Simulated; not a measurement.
## Electronic structure of Ta₂C in real space

```cif
data_structure
_symmetry_space_group_name_H-M 'P 1'
_symmetry_Int_Tables_number 1
_cell_length_a 3.0953
_cell_length_b 3.0952
_cell_length_c 4.9218
_cell_angle_alpha 89.999
_cell_angle_beta 90.000
_cell_angle_gamma 120.002
_cell_volume 40.84
loop_
_atom_site_label
_atom_site_type_symbol
_atom_site_fract_x
_atom_site_fract_y
_atom_site_fract_z
_atom_site_occupancy
Ta1 Ta 0.33334 0.66666 0.25274 1
Ta2 Ta 0.66667 0.33334 0.74726 1
C1 C 0.00000 0.00000 0.00000 1
```

Space group P-3m1; changed on purpose from its base cell (all Ta atoms moved 0.3 A in one direction; relaxed back).

Theory: DFT PBEsol, scalar-relativistic, plane waves, PAW.

In a PAW calculation such maps are meaningful between the atoms, not at the nuclei.

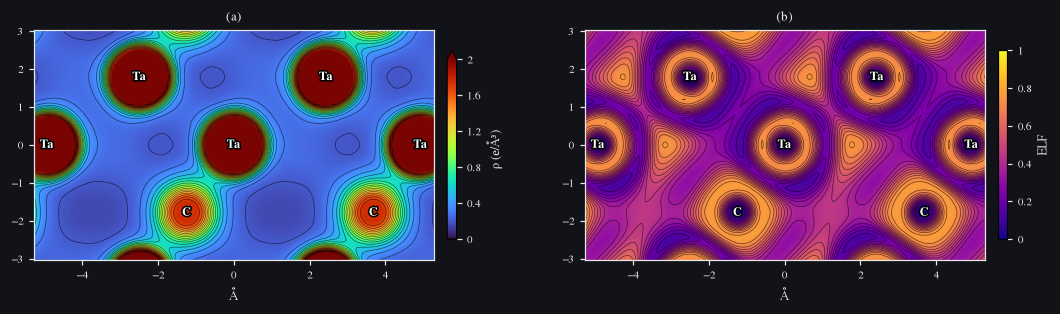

Figure 1. (a) valence charge density (pseudo); (b) electron localisation function on the (110) plane of the conventional cell.

Question: What does the map show?

Answer:
- Atoms in the plane: Ta and C.
- Ta–C (2.18 Å): ρ at the midpoint is about 0.64 e/Å³; the ELF peaks at about 0.75 in the valence shell of C, 0.7 Å from its nucleus, and is about 0.25 at the midpoint.
- Ta–Ta (3.02 Å): ρ is about 0.27 e/Å³ halfway; the ELF is about 0.40 at the midpoint.
- Ta–Ta (3.06 Å): ρ at the midpoint is about 0.27 e/Å³; the ELF is about 0.25 at the midpoint: no shared electron pair shows on this line.
- Between the atoms the lowest density in this plane is 0.15 e/Å³.
- The ELF has a maximum of about 0.75 in the space between the atoms, 1.8 Å from four Ta atoms, on no atom or two-centre bond.
- The features right at Ta lie inside the PAW spheres, where the map follows smoothed inner orbitals and isn't to be read closely.

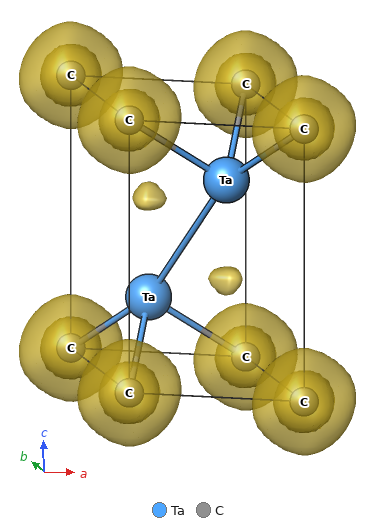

Figure 2. Isosurface of the ELF at 0.7 (yellow), seen slightly off an axis. Core shells and regions of very low density are left out. Sticks mark near contacts.

Question: Describe the localisation domains.

Answer: The surface consists of one region wrapped around C (its valence shell) and two pockets between the atoms, centred on no nucleus (multi-centre or interstitial), counted in one cell of 3 atoms. Any copies at cell faces, edges or corners count once.

Question: Does the calculation make it a metal, or give it a gap?

Answer: It has no gap at the Fermi level in this calculation.

Timing: a run of the PBEsol cell relaxation behind this (3 atoms in its input) needed 6.8 min on one thread of Arm Neoverse V2, with a peak memory of 0.73 GiB. Launch command: `dft run input.yaml --threads 1 --pin off --max-ram 2560MiB --backend cpu --events-out ev --progress --plain --runs-dir out`. The host was shared, so the time is rough. The program was a development build.
